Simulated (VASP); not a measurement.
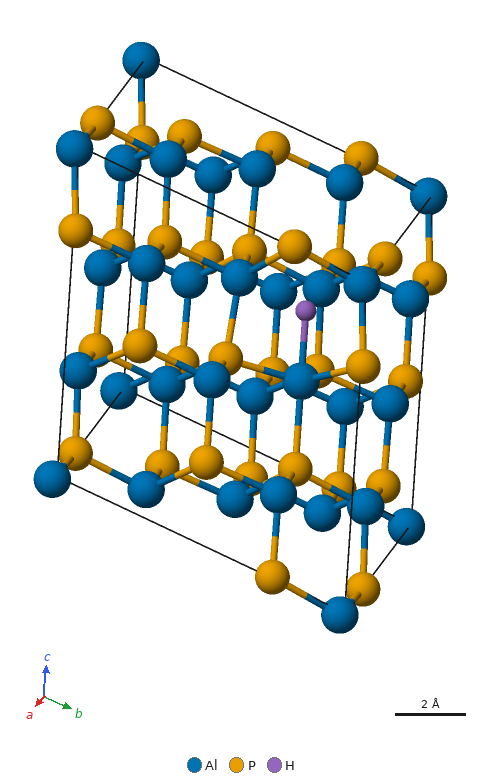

Figure 1. The structure (ball-and-stick view of the cell of the calculation, seen slightly off an axis). An atom can appear more than once, as a periodic image.

## Single-point calculation, with input and output: Al$_{16}$P$_{16}$H (charge −1) (part 1 of 2)

The run: single-point calculation of Al$_{16}$P$_{16}$H (defect cell, 33 atoms in the cell, total charge −1). Method and program: Kohn-Sham DFT of a periodic cell, PBEsol, VASP PAW PBE potentials, recommended, no spin polarisation (VASP 6.6.1).

The structure derives from a Materials Project entry. It belongs to a series of runs on one base structure; here: H interstitial, charge -1, atoms relaxed.

## OSZICAR
```
N       E                     dE             d eps       ncg     rms          rms(c)
DAV:   1     0.410051495824E+03    0.41005E+03   -0.49402E+04   688   0.124E+03
DAV:   2    -0.134572967224E+03   -0.54462E+03   -0.51669E+03   864   0.184E+02
DAV:   3    -0.178033350177E+03   -0.43460E+02   -0.43054E+02   816   0.515E+01
DAV:   4    -0.179123008688E+03   -0.10897E+01   -0.10850E+01   856   0.954E+00
DAV:   5    -0.179155097434E+03   -0.32089E-01   -0.32060E-01   896   0.162E+00    0.177E+01
RMM:   6    -0.173638655279E+03    0.55164E+01   -0.88052E+00   690   0.559E+00    0.106E+01
RMM:   7    -0.172885827847E+03    0.75283E+00   -0.85231E+00   721   0.554E+00    0.434E+00
RMM:   8    -0.172848805128E+03    0.37023E-01   -0.17450E+00   722   0.293E+00    0.137E+00
RMM:   9    -0.172778984578E+03    0.69821E-01   -0.28631E-01   824   0.120E+00    0.346E-01
RMM:  10    -0.172790435823E+03   -0.11451E-01   -0.91177E-02   833   0.613E-01    0.552E-01
RMM:  11    -0.172784816998E+03    0.56188E-02   -0.13947E-02   823   0.310E-01    0.215E-01
RMM:  12    -0.172784106016E+03    0.71098E-03   -0.44567E-03   830   0.164E-01    0.832E-02
RMM:  13    -0.172784021921E+03    0.84095E-04   -0.21857E-03   829   0.105E-01    0.281E-02
RMM:  14    -0.172784052314E+03   -0.30393E-04   -0.28913E-04   864   0.460E-02    0.408E-02
RMM:  15    -0.172784053239E+03   -0.92569E-06   -0.47644E-05   875   0.188E-02    0.230E-02
RMM:  16    -0.172784051538E+03    0.17012E-05   -0.40802E-05   815   0.133E-02    0.617E-03
RMM:  17    -0.172784051654E+03   -0.11544E-06   -0.48755E-06   853   0.578E-03    0.532E-03
RMM:  18    -0.172784050421E+03    0.12322E-05   -0.13093E-06   824   0.301E-03    0.189E-03
RMM:  19    -0.172784050199E+03    0.22242E-06   -0.82789E-07   820   0.209E-03    0.101E-03
RMM:  20    -0.172784050329E+03   -0.13016E-06   -0.12438E-07   528   0.102E-03    0.112E-03
RMM:  21    -0.172784050303E+03    0.26081E-07   -0.20501E-08   498   0.453E-04
   1 F= -.17278405E+03 E0= -.17278405E+03  d E =-.316101E-11
```

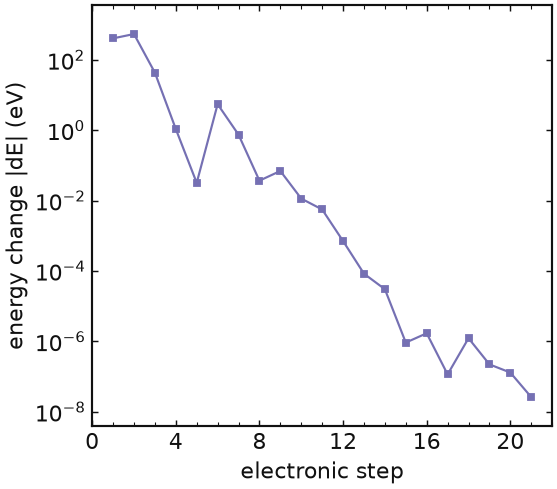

Figure 2. Convergence of the self-consistent field: energy change |dE| against the electronic step. It takes 21 electronic steps. The density is held fixed in the first few steps, and dE rises again when its update begins.

## Parts of OUTCAR
```
SYSTEM = Al16P16H
   EDIFF = 1E-7
   ENCUT = 520
   GGA = PS
   ISIF = 2
   ISMEAR = 0
   LASPH = .True.
   LREAL = Auto
   NELECT = 130.0
   NELM = 100
   PREC = Accurate

 ion  position               nearest neighbor table
   1  0.495  0.246  0.245-  26 2.36  17 2.36  32 2.37  28 2.38
   2  0.248  0.248  0.496-  27 2.36  18 2.36  30 2.36  28 2.38
   3  0.998  0.253  0.749-  19 2.36  29 2.36  30 2.36  31 2.38
   4  0.750  0.996  0.252-  21 2.37  17 2.37  30 2.37  20 2.37
   5  0.750  0.252  0.998-  21 2.36  32 2.36  24 2.36  31 2.38
   6  0.501  0.005  0.500-  22 2.36  18 2.36  17 2.36  31 2.38
   7  0.253  0.998  0.749-  19 2.36  32 2.36  18 2.36  23 2.38
   8  0.996  0.750  0.252-  25 2.37  24 2.37  18 2.37  20 2.37
   9  0.981  0.981  0.979-  19 2.36  21 2.36  25 2.36  28 2.47
  10  0.750  0.750  0.530-  33 2.02  19 2.36  22 2.36  26 2.36  20 2.52
  11  0.519  0.750  0.748-  22 2.36  21 2.36  27 2.36  23 2.47
  12  0.246  0.495  0.245-  22 2.36  24 2.36  29 2.36  28 2.38
  13  0.252  0.750  0.998-  25 2.36  29 2.36  17 2.36  23 2.38
  14  0.005  0.501  0.500-  26 2.36  30 2.36  24 2.36  23 2.37
  15  0.750  0.519  0.748-  26 2.36  25 2.36  27 2.36  31 2.47
  16  0.504  0.504  0.006-  27 2.37  32 2.37  29 2.37  20 2.37
  17  0.500  1.000  0.249-   1 2.36  13 2.36   6 2.36   4 2.37
  18  0.250  1.000  0.498-   6 2.36   2 2.36   7 2.36   8 2.37
  19  0.009  0.009  0.751-   7 2.36   3 2.36  10 2.36   9 2.36
  20  0.750  0.750  0.264-  16 2.37   8 2.37   4 2.37  10 2.52
  21  0.750  0.005  0.006-  11 2.36   9 2.36   5 2.36   4 2.37
  22  0.491  0.750  0.492-  12 2.36   6 2.36  10 2.36  11 2.36
  23  0.259  0.750  0.750-  14 2.37   7 2.38  13 2.38  11 2.47
  24  1.000  0.500  0.249-  12 2.36   5 2.36  14 2.36   8 2.37
  25  0.005  0.750  0.006-  15 2.36   9 2.36  13 2.36   8 2.37
  26  0.750  0.491  0.492-   1 2.36  14 2.36  15 2.36  10 2.36
  27  0.494  0.494  0.750-  15 2.36  11 2.36   2 2.36  16 2.37
  28  0.241  0.241  0.240-   1 2.38  12 2.38   2 2.38   9 2.47
  29  0.250  0.500  0.999-   3 2.36  13 2.36  12 2.36  16 2.37
  30  1.000  0.249  0.499-  14 2.36   3 2.36   2 2.36   4 2.37
  31  0.750  0.259  0.750-   6 2.38   3 2.38   5 2.38  15 2.47
  32  0.500  0.250  0.999-   7 2.36   5 2.36   1 2.37  16 2.37
  33  0.750  0.750  0.743-  10 2.02

  LATTYP: Found a body centered cubic cell.
 ALAT       =    10.9422569090

  Lattice vectors:

 A1 = (  -5.4711284545,   5.4711284545,  -5.4711284545)
 A2 = (   5.4711284545,  -5.4711284545,  -5.4711284545)
 A3 = (  -5.4711284545,  -5.4711284545,   5.4711284545)

Analysis of symmetry for initial positions (statically):
=====================================================================
 Subroutine PRICEL returns:
 Original cell was already a primitive cell.

 Routine SETGRP: Setting up the symmetry group for a
 body centered cubic supercell.

 Subroutine GETGRP returns: Found  1 space group operations
 (whereof  1 operations were pure point group operations)
 out of a pool of 48 trial point group operations.

The static configuration has the point symmetry C_1 .

Analysis of symmetry for dynamics (positions and initial velocities):
=====================================================================
 Subroutine PRICEL returns:
 Original cell was already a primitive cell.

 Routine SETGRP: Setting up the symmetry group for a
 body centered cubic supercell.

 Subroutine GETGRP returns: Found  1 space group operations
 (whereof  1 operations were pure point group operations)
 out of a pool of 48 trial point group operations.

The dynamic configuration has the point symmetry C_1 .

 Subroutine INISYM returns: Found  1 space group operations
 (whereof  1 operations are pure point group operations),
 and found     1 'primitive' translations

----------------------------------------------------------------------------------------

                                     Primitive cell

  volume of cell :     655.0745

  direct lattice vectors                    reciprocal lattice vectors
    -5.471128454  5.471128454 -5.471128454    -0.091388825  0.000000000 -0.091388825
     5.471128454 -5.471128454 -5.471128454     0.000000000 -0.091388825 -0.091388825
    -5.471128454 -5.471128454  5.471128454    -0.091388825 -0.091388825  0.000000000

  length of vectors
     9.476272458  9.476272458  9.476272458     0.129243316  0.129243316  0.129243316

  position of ions in fractional coordinates (direct lattice)
     0.494900012  0.246268373  0.245378952
     0.247815961  0.247638305  0.495631502
     0.998469102  0.253258959  0.748833628
     0.749895860  0.996057694  0.252148713
     0.749898972  0.251894609  0.997812405
     0.501398262  0.004694772  0.500333446
     0.253442409  0.998338345  0.748831351
     0.996150296  0.749718200  0.252087209
     0.980758404  0.980608472  0.979233725
     0.749921671  0.749755456  0.530405126
     0.518887430  0.749767287  0.748401154
     0.246401476  0.494773411  0.245334046
     0.252020493  0.749721841  0.997775564
     0.004883412  0.501269861  0.500380173
     0.749916715  0.518658388  0.748385655
     0.503708149  0.503530579  0.005838494
     0.499977800  0.999546518  0.248618469
     0.249601813  0.999640428  0.498472018
     0.008990925  0.008816220  0.750630554
     0.749923717  0.749787235  0.264027838
     0.749872896  0.005312503  0.005697352
     0.490844299  0.749711587  0.491604552
     0.258948940  0.749799691  0.749514526
     0.999709294  0.499853011  0.248650972
     0.005443763  0.749694321  0.005651423
     0.749887023  0.490682503  0.491621203
     0.494381173  0.494202810  0.750090672
     0.240761719  0.240633588  0.240349819
     0.250253703  0.499952034  0.998819724
     0.999842446  0.249476242  0.498514065
     0.749927349  0.258728475  0.749507055
     0.500116542  0.250091949  0.998857612
     0.750021343  0.749949810  0.743222760

  ion indices of the primitive-cell ions
   primitive index   ion index
                 1           1
                 2           2
                 3           3
                 4           4
                 5           5
                 6           6
                 7           7
                 8           8
                 9           9
                10          10
                11          11
                12          12
                13          13
                14          14
                15          15
                16          16
                17          17
                18          18
                19          19
                20          20
                21          21
                22          22
                23          23
                24          24
                25          25
                26          26
                27          27
                28          28
                29          29
                30          30
                31          31
                32          32
                33          33

----------------------------------------------------------------------------------------

 KPOINTS: Automatic mesh

Automatic generation of k-mesh.
 Grid dimensions read from file:
 generate k-points for:    2    2    2

 Generating k-lattice:

  Cartesian coordinates                     Fractional coordinates (reciprocal lattice)
    -0.045694412  0.000000000 -0.045694412     0.500000000  0.000000000  0.000000000
     0.000000000 -0.045694412 -0.045694412     0.000000000  0.500000000  0.000000000
    -0.045694412 -0.045694412  0.000000000     0.000000000  0.000000000  0.500000000

  Length of vectors
     0.064621658  0.064621658  0.064621658

  Shift w.r.t. Gamma in fractional coordinates (k-lattice)
     0.500000000  0.500000000  0.500000000

 Subroutine IBZKPT returns following result:
 ===========================================

 Found      4 irreducible k-points:

 Following reciprocal coordinates:
            Coordinates               Weight
  0.250000  0.250000  0.250000      2.000000
 -0.250000  0.250000  0.250000      2.000000
  0.250000 -0.250000  0.250000      2.000000
  0.250000  0.250000 -0.250000      2.000000
   k-points           NKPTS =      4   k-points in BZ     NKDIM =      4   number of bands    NBANDS=     86
   number of dos      NEDOS =    301   number of ions     NIONS =     33
   total plane-waves  NPLWV = 343000
   dimension x,y,z NGX =    70 NGY =   70 NGZ =   70
   dimension x,y,z NGXF=   140 NGYF=  140 NGZF=  140
   ions per type =              16  16   1
   NGX,Y,Z   is equivalent  to a cutoff of  12.28, 12.28, 12.28 a.u.
   NGXF,Y,Z  is equivalent  to a cutoff of  24.56, 24.56, 24.56 a.u.
 SYSTEM =  Al16P16H
   PREC   = accura    normal or accurate (medium, high low for compatibility)
   ISTART =      0    job   : 0-new  1-cont  2-samecut
   ICHARG =      2    charge: 1-file 2-atom 10-const
   ISPIN  =      1    spin polarized calculation?
   LNONCOLLINEAR =      F non collinear calculations
   LSORBIT =      F    spin-orbit coupling
   LASPH  =      T    aspherical Exc in radial PAW
   ENCUT  =  520.0 eV  38.22 Ry    6.18 a.u.  17.62 17.62 17.62*2*pi/ulx,y,z
   NELM   =    100;   NELMIN=  2; NELMDL= -5     # of ELM steps
   EDIFF  = 0.1E-06   stopping-criterion for ELM
   LREAL  =      T    real-space projection
   EDIFFG = 0.1E-05   stopping-criterion for IOM
   NSW    =      0    number of steps for IOM
   IBRION =     -1    ionic relax: 0-MD 1-quasi-New 2-CG
   NFREE  =      0    steps in history (QN), initial steepest desc. (CG)
   ISIF   =      2    stress and relaxation
   ISYM   =      2    0-nonsym 1-usesym 2-fastsym
   POTIM  = 0.5000    time-step for ionic-motion
   TEBEG  =    0.0;   TEEND  =   0.0 temperature during run
   PSTRESS=    0.0 pullay stress
   NELECT =     130.0000    total number of electrons
   NUPDOWN=      -1.0000    fix difference up-down
   EMIN   =  10.00;   EMAX   =-10.00  energy-range for DOS
   EFERMI =   0.00;   METHOD = LEGACY
   ISMEAR =     0;   SIGMA  =   0.02  broadening in eV -4-tet -1-fermi 0-gaus
   EFERMI_NEDOS =   21; number of points for ismear=-14 and -15
   IALGO  =     68    algorithm
   IMIX   =      4    mixing-type and parameters
     AMIX     =   0.40;   BMIX     =  1.00
     AMIX_MAG =   1.60;   BMIX_MAG =  1.00
  volume/ion in A,a.u.               =      19.85       133.96
  Fermi-wavevector in a.u.,A,eV,Ry     =   0.954903  1.804504 12.406320  0.911839
  Thomas-Fermi vector in A             =   2.083691
   LORBIT       =      0    0 simple, 1 ext, 2 COOP (PROOUT), +10 PAW based schemes
   GGA     = PS    functional components
   LHFCALC =     F    Hartree Fock is set to
   AEXX    =    0.0000 exact exchange contribution
   IVDW    =     0    specifies the selected vdW correction
   LEPSILON=     F    determine dielectric tensor
   LRPA    =     F    only Hartree local field effects (RPA)
 non-spin polarized calculation
 RMM-DIIS sequential band-by-band and
 Gauss-broadening in eV      SIGMA  =   0.02
  energy-cutoff  :      520.00
  volume of cell :      655.07
 maximum number of plane-waves:     17628
 NGX is ok and might be reduce to    70
   NGX = 35   NGY = 35   NGZ = 35

 number of electron     129.9999988 magnetization

 Free energy of the ion-electron system (eV)
  ---------------------------------------------------
  ext. energy  EPLUGINS =         0.00000000
  ---------------------------------------------------
  free energy    TOTEN  =      -172.78405030 eV

  energy without entropy =     -172.78405030  energy(sigma->0) =     -172.78405030

 E-fermi :   4.5867     XC(G=0):  -9.4023     alpha+bet :-11.4341

 val. band max:        4.4935400904   @ k =  -0.2500   0.2500   0.2500
 cond. band min:       6.5021851335   @ k =   0.2500   0.2500  -0.2500
 fundamental gap:      2.0086450430
 Fermi energy:         4.5866958336

 k-point     1 :       0.2500    0.2500    0.2500
  band No.  band energies     occupation
      1      -6.3982      2.00000
      2      -6.3759      2.00000
      3      -6.3756      2.00000
      4      -6.3596      2.00000
      5      -5.1223      2.00000
      6      -5.1223      2.00000
      7      -5.1220      2.00000
      8      -5.1091      2.00000
      9      -5.1091      2.00000
     10      -5.0805      2.00000
     11      -5.0804      2.00000
     12      -5.0742      2.00000
     13      -5.0171      2.00000
     14      -4.9864      2.00000
     15      -4.9855      2.00000
     16      -4.9282      2.00000
     17      -1.3233      2.00000
     18      -0.4847      2.00000
     19      -0.4845      2.00000
     20      -0.4787      2.00000
     21      -0.4786      2.00000
     22      -0.4783      2.00000
     23      -0.4729      2.00000
     24      -0.4542      2.00000
     25      -0.4539      2.00000
     26      -0.3130      2.00000
     27      -0.3124      2.00000
     28      -0.2590      2.00000
     29       0.8517      2.00000
     30       1.2905      2.00000
     31       1.2907      2.00000
     32       1.2990      2.00000
     33       1.6846      2.00000
     34       1.6847      2.00000
     35       1.7342      2.00000
     36       1.7343      2.00000
     37       1.7344      2.00000
     38       1.7904      2.00000
     39       1.7976      2.00000
     40       1.8059      2.00000
     41       1.8060      2.00000
     42       1.8529      2.00000
     43       1.8529      2.00000
     44       1.8533      2.00000
     45       2.8386      2.00000
     46       2.8387      2.00000
     47       2.8388      2.00000
     48       2.9115      2.00000
     49       2.9182      2.00000
     50       2.9184      2.00000
     51       2.9503      2.00000
     52       2.9507      2.00000
     53       2.9836      2.00000
     54       2.9883      2.00000
     55       3.0161      2.00000
     56       3.0169      2.00000
     57       3.9920      2.00000
     58       3.9920      2.00000
     59       4.0496      2.00000
     60       4.0651      2.00000
     61       4.0654      2.00000
     62       4.1150      2.00000
     63       4.1156      2.00000
     64       4.1446      2.00000
     65       4.2215      2.00000
     66       7.0936      0.00000
     67       7.0937      0.00000
     68       7.0995      0.00000
     69       7.1268      0.00000
     70       7.1270      0.00000
     71       7.1307      0.00000
     72       7.1333      0.00000
     73       7.1481      0.00000
     74       7.1491      0.00000
     75       7.2708      0.00000
     76       7.2710      0.00000
     77       7.6579      0.00000
```

Cost: the PBEsol single point behind this (33 atoms in its input) took 5.7 min of wall time on one MPI rank of AMD EPYC 9R45 (Zen 5). Launch command: `mpirun -np 1 vasp_std > vasp.out`. The host was shared with other jobs.
